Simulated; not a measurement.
**NaMgF3: 6 runs along one coordinate**

System: NaMgF3 (5 atoms in the cell).
Method: Kohn-Sham DFT of a periodic cell, PBE, built-in PAW, no spin polarisation.

The 6 runs differ only in the geometry, by an even scaling of the cell at fixed fractional positions. The structure derives from a Materials Project entry.

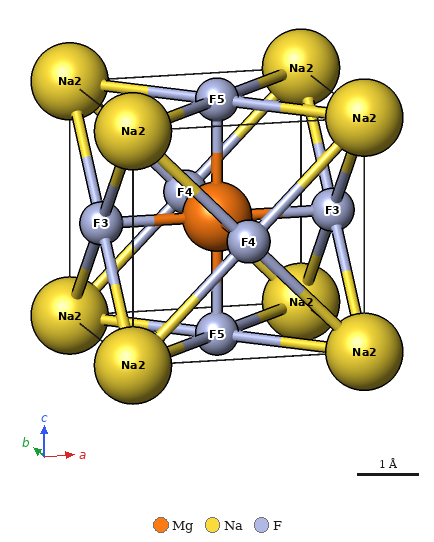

Figure 1. The structure of run 4 (ball-and-stick view of the cell of the calculation, seen slightly off an axis; atoms are numbered from 1 in the order of the input).

### Input of run 4
```yaml
crystal:
  lattice:
    - [3.9770042592, 0.0, 0.0]
    - [0.0, 3.9770042592, 0.0]
    - [0.0, 0.0, 3.9770042592]
  atoms:
    - { symbol: Mg, position: [0.5, 0.5, 0.5] }
    - { symbol: Na, position: [0.0, 0.0, 0.0] }
    - { symbol: F, position: [0.0, 0.5, 0.5] }
    - { symbol: F, position: [0.5, 0.0, 0.5] }
    - { symbol: F, position: [0.5, 0.5, 0.0] }
hamiltonian:
  xc: pbe
  pseudopotentials: { kind: paw }
kpoints:
  mp_grid: { grid: [7, 7, 7] }
scf:
  occupations: { method: fermi_dirac, width: 0.05 }
output:
  forces: true
  stress: true
  eigenvalues: true
```

Command:
```bash
dft run input.yaml --threads 2 --pin off --max-ram 5120MiB --backend cpu --events-out ev --progress --plain --runs-dir out
```

Run 2 differs from it as follows:
```diff
-    - [3.9770042592, 0.0, 0.0]
-    - [0.0, 3.9770042592, 0.0]
-    - [0.0, 0.0, 3.9770042592]
+    - [3.8974427382, 0.0, 0.0]
+    - [0.0, 3.8974427382, 0.0]
+    - [0.0, 0.0, 3.8974427382]
```

### Results, with one run withheld

```csv
run,volume per atom (Å³),"free energy per atom, from the lowest run given (meV)",pressure (GPa),gap on the mesh (eV)
1,11.594,11.23,5.19,6.27
2,11.840,?,?,?
3,12.087,0.74,1.71,6.07
4,12.581,0.00,−1.11,5.88
5,12.827,2.65,−2.30,5.79
6,13.074,7.01,−3.38,5.70
```

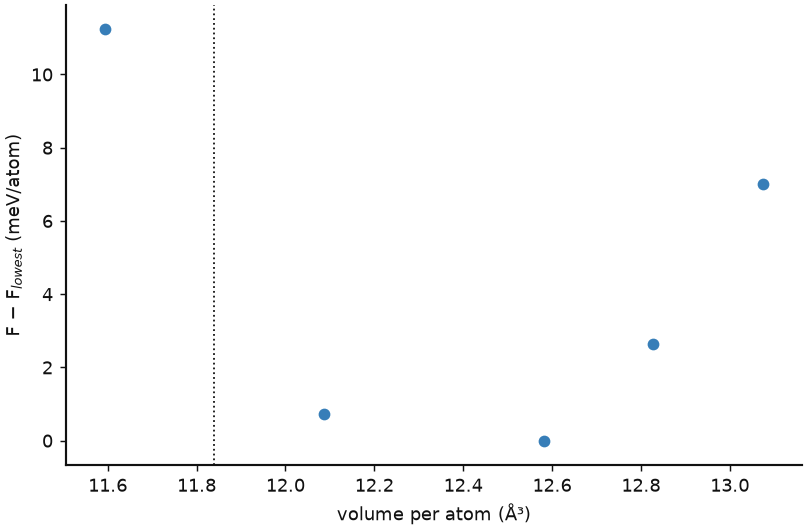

Figure 2. Free energy per atom of the runs given; the dotted line marks run 2.

What should run 2 give?

A cubic polynomial in V^(−2/3) (the Birch–Murnaghan form), fitted to the 5 runs given, misses them by at most 0.01 meV per atom. With x = V^(−2/3) − 0.18653 Å⁻², it reads F = −0.7081 − 144.13 x + 1.7164e+05 x² + 3.7563e+05 x³ (meV per atom). At run 2 it gives 4.63 meV per atom, and the run itself gives 4.63. The slope of the fit gives a pressure −dF/dV of 3.38 GPa there, and the run prints 3.35 GPa. The fit has its minimum at 12.371 Å³ per atom, where V d²F/dV² gives 69.2 GPa: the bulk modulus at this level, since symmetry fixes the shape and the positions. The gap on the mesh goes, without turning, from 6.27 eV in run 1 to 5.70 eV in run 6; run 2 has 6.17 eV. These are gaps of this functional on this mesh, which can miss the band edges; they aren't the measured gap.

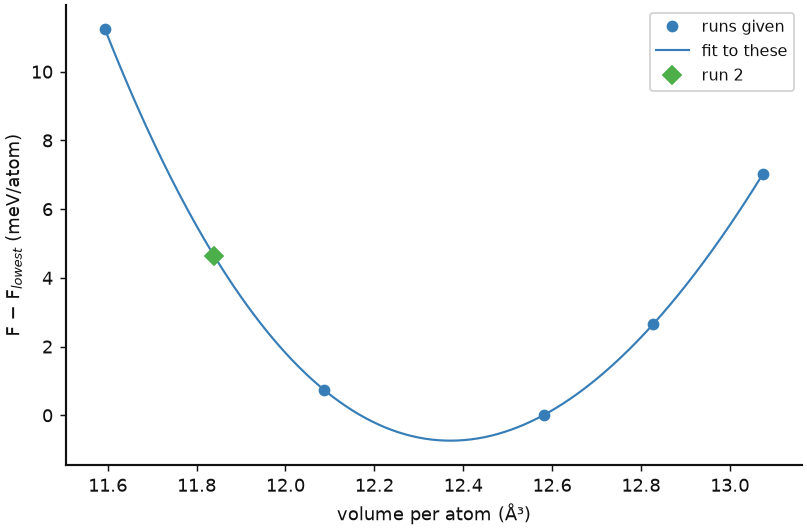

Figure 3. The fit and the withheld run.

### Output, shortened to warnings, some set-up lines, iterations and results (run 2)
```
Basis set: ecut = 420 eV, 1189 PW (Γ), exchange–correlation on 54×54×54 points (8 copies of the dense FFT grid, shifted against one another)
Symmetry: 48 space group operations
k-points: 20 of 343
Initial density: superposition of atomic densities (neutral atoms: chi_scale 0, normalization atom), corrected by the library's trained network
[...]
SCF iter   1: F=—  HF=-5842.885808 eV  |F-HF|=—  |Δ(HF+E_count)|=         —  Δρ=6.09e-4  dr2=8.72e-5  ethr=1.77e-3  ⟨swp⟩=6.0  Hψ=2277  notcnv=0
SCF iter   2: F=—  HF=-5842.885145 eV  |F-HF|=—  |Δ(HF+E_count)|=   6.63e-4  Δρ=2.77e-4  dr2=1.66e-5  ethr=2.18e-7  ⟨swp⟩=3.0  Hψ=1213  notcnv=0
SCF iter   3: F=—  HF=-5842.885223 eV  |F-HF|=—  |Δ(HF+E_count)|=   7.83e-5  Δρ=1.48e-4  dr2=6.07e-6  ethr=4.16e-8  ⟨swp⟩=2.0  Hψ=755  notcnv=0
SCF iter   4: F=—  HF=-5842.885262 eV  |F-HF|=—  |Δ(HF+E_count)|=   3.84e-5  Δρ=2.54e-5  dr2=2.35e-7  ethr=1.52e-8  ⟨swp⟩=2.0  Hψ=880  notcnv=0
SCF iter   5: F=-5842.885262 eV  HF=-5842.885262 eV  |F-HF|=1.78e-9  |Δ(HF+E_count)|=   5.95e-8  Δρ=1.48e-5  dr2=6.52e-8  ethr=5.87e-10  ⟨swp⟩=2.0  Hψ=880  notcnv=0
SCF iter   6: F=-5842.885262 eV  HF=-5842.885262 eV  |F-HF|=9.74e-9  |Δ(HF+E_count)|=   1.74e-8  Δρ=3.25e-6  dr2=1.83e-9  ethr=1.63e-10  ⟨swp⟩=2.9  Hψ=1656  notcnv=0
SCF 1 converged in 6 iterations: F = -5842.885262 eV  dr2 = 1.83e-9
SCF converged after 6 iterations
Free energy (F): -5842.885262 eV
Harris-Foulkes:  -5842.885262 eV  (|F-HF|=9.74e-9)
Internal energy: -5842.885262 eV  (E = F + TS)
E sigma→0 (E₀):  -5842.885262 eV
Fermi energy:    5.028251 eV
--- Per-component energies (eV) ---
  E_band       = -651.357577
  E_kinetic    = 822.943594
  E_local      = -4449.028735  (includes V_loc(G=0)·N_el)
  E_nonlocal   = 430.280823
  E_hartree    = 1604.261591
  E_xc         = -310.683124
  E_vxc        = -398.624127  (∫ρ·V_xc dr)
  E_paw        = -1157.256941  (= ΣΔE_a)
  E_vpaw       = -265.457375  (= ΣTr[D̂ρ^β])
  E_aug_tail   = 0.006001  (compensation charges beyond the density's cutoff)
  E_ewald      = -2783.408470
  E_smearing   = -0.000000  (= −TS)
  E_closure    = 0.000000  (closes the sum)
  Σ components = -5842.885262   (vs F -5842.885262, Δ=0.00e0)
--- Forces (eV/Å), atoms counted from 1 ---
  atom   1  Mg     0.00000000    -0.00000000     0.00000000
  atom   2  Na    -0.00000000    -0.00000000    -0.00000000
  atom   3  F      0.00000000    -0.00000000     0.00000000
  atom   4  F      0.00000000    -0.00000000    -0.00000000
  atom   5  F      0.00000000    -0.00000000    -0.00000000
  max |Σ_I F_I| component: 1.68e-28 eV/Å
--- Stress (GPa, compression-positive) ---
        3.354211       0.000000       0.000000
        0.000000       3.354211       0.000000
       -0.000000       0.000000       3.354211
  P = ⅓ Tr σ = 3.3542 GPa (33.542 kbar)
```

Time and hardware: 6 timed runs behind this (PBE single point; inputs of 5 atoms) took 0.98 to 1.1 s of wall time each (median 1 s), on 2 threads of Arm Neoverse V1. The hosts were shared, so the times are rough. The program was a development build.
